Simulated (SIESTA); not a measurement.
# Energy of LuTe along an even scaling of the cell

System: LuTe (2 atoms in the cell).
Method: Kohn-Sham DFT of a periodic cell, PBE, PseudoDojo 0.4 standard, converted to PSML, no spin polarisation (SIESTA 5.4.2).

The 7 runs differ only in the geometry, by an even scaling of the cell at fixed fractional positions. The structure derives from an entry of the Crystallography Open Database.

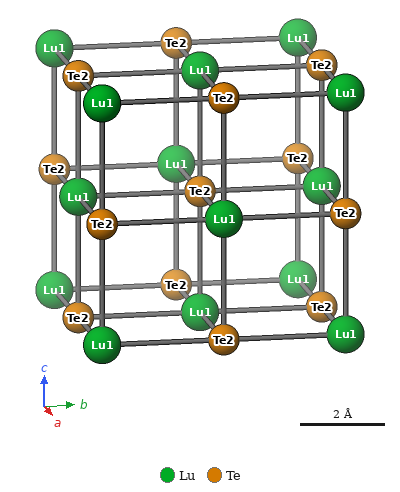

Figure 1. The structure of run 4 (ball-and-stick view of the cell 4 times as large as that of the calculation, set on its symmetry axes, seen slightly off an axis; atoms are numbered from 1 in the order of the input).

## The input of run 4
```
SystemName                      LuTe
SystemLabel                     LuTe
NumberOfSpecies                 2
NumberOfAtoms                   2
%block ChemicalSpeciesLabel
  1  71 Lu
  2  52 Te
%endblock ChemicalSpeciesLabel

UseStructFile                   true

%block kgrid.MonkhorstPack
    8   0   0  0.0
    0   8   0  0.0
    0   0   8  0.0
%endblock kgrid.MonkhorstPack
XC.Functional                   GGA
XC.Authors                      PBE
PAO.BasisSize                   DZP
PAO.EnergyShift                 0.002 Ry
Mesh.Cutoff                     500 Ry
OccupationFunction              FD
ElectronicTemperature           0.05 eV
MaxSCFIterations                120
SCF.MustConverge                false
SCF.Mixer.Method                Pulay
SCF.Mixer.Weight                0.25
SCF.Mixer.History               8
SCF.DM.Tolerance                5.0e-05
SCF.H.Tolerance                 1.0e-03 eV
WriteForces                     true
Charge.Mulliken                 end
%block PAO.Basis
  Lu 6
  n=5 0 1
    3.448
  n=6 0 2
    9.223 0.000
  n=5 1 1
    4.231
  n=6 1 1
    9.223
  n=5 2 2
    9.500 0.000
  n=4 3 2
    3.684 0.000
%endblock PAO.Basis
```

## File LuTe.STRUCT_IN of run 4
```
   0.0000000000     2.9805000000     2.9805000000
   2.9805000000     0.0000000000     2.9805000000
   2.9805000000     2.9805000000     0.0000000000
2
1  71    0.0000000000     0.0000000000     0.0000000000
2  52    0.5000000000     0.5000000000     0.5000000000
```

Command:
```bash
siesta LuTe.fdf > LuTe.out 2>&1
```

Lattice vectors (Å) and fractional positions of run 4:
```
   0.000000    2.980500    2.980500
   2.980500    0.000000    2.980500
   2.980500    2.980500    0.000000
Lu  0.000000  0.000000  0.000000
Te  0.500000  0.500000  0.500000
```

Run 2 differs from it as follows:
```diff
-   0.0000000000     2.9805000000     2.9805000000
-   2.9805000000     0.0000000000     2.9805000000
-   2.9805000000     2.9805000000     0.0000000000
+   0.0000000000     2.9402180350     2.9402180350
+   2.9402180350     0.0000000000     2.9402180350
+   2.9402180350     2.9402180350     0.0000000000
```

## Results, with one run withheld

```csv
run,volume per atom (Å³),"free energy per atom, from the lowest run given (meV)",pressure (GPa)
1,24.888,76.24,9.47
2,25.418,?,?
3,25.947,28.33,5.21
4,26.477,13.91,3.62
5,27.006,4.37,2.10
6,27.536,0.00,0.59
7,28.066,0.18,−0.59
```

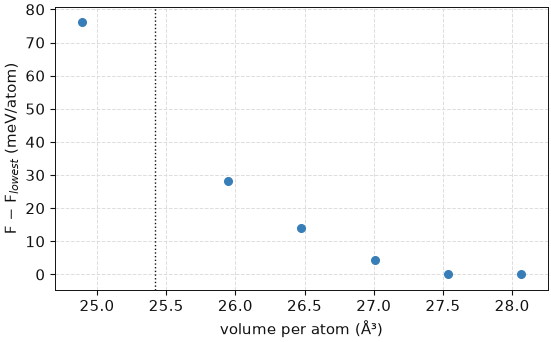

Figure 2. Free energy per atom of the runs given; the dotted line marks run 2.

Estimate the energy of run 2 from the others.

A cubic polynomial in V^(−2/3) (the Birch–Murnaghan form), fitted to the 6 runs given, misses them by at most 0.18 meV per atom. With x = V^(−2/3) − 0.11217 Å⁻², it reads F = 10.733 + 7051.2 x + 1.1103e+06 x² − 7.7847e+05 x³ (meV per atom). At run 2 it gives 49.05 meV per atom, and the run itself gives 48.77. The slope of the fit gives a pressure −dF/dV of 7.20 GPa there, and the run prints 7.17 GPa. The fit has its minimum at 27.786 Å³ per atom, where V d²F/dV² gives 68.1 GPa: the bulk modulus at this level, since symmetry fixes the shape and the positions.

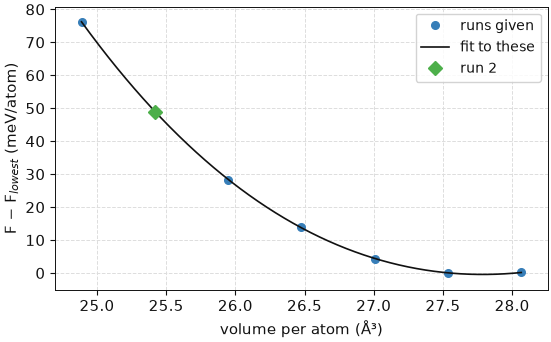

Figure 3. The fit and the withheld run.

## Some lines of the output (run 2)
```
[...]
outcell: Cell volume (Ang**3)        :     50.8357
stepf: Fermi-Dirac step function
siesta: Etot    =     -9561.441832
siesta: FreeEng =     -9561.452203
        iscf     Eharris(eV)        E_KS(eV)     FreeEng(eV)     dDmax    Ef(eV) dHmax(eV)
siesta: E_KS(eV) =            -9561.7679
siesta: E_KS - E_eggbox =     -9561.7679
siesta: Etot    =     -9561.767855
siesta: FreeEng =     -9561.780212
siesta:         Fermi =      -3.582465
siesta: Cell volume =         50.835676 Ang**3
    Orbital volume contribution        =           3.404280 eV
```

Notes: Points of doubt noted for this run: mulliken charges of long orbitals. With a small basis of atomic orbitals these values can differ much from converged plane-wave results.

Run times: 7 timed runs behind this (PBE single point; inputs of 2 atoms) needed 57 to 71 s of wall time each (median 67 s), on one thread of Arm Neoverse V1. Launch command of the longest: `siesta < LuTe.fdf > LuTe.out 2>&1`. The hosts were shared, so the times are rough.
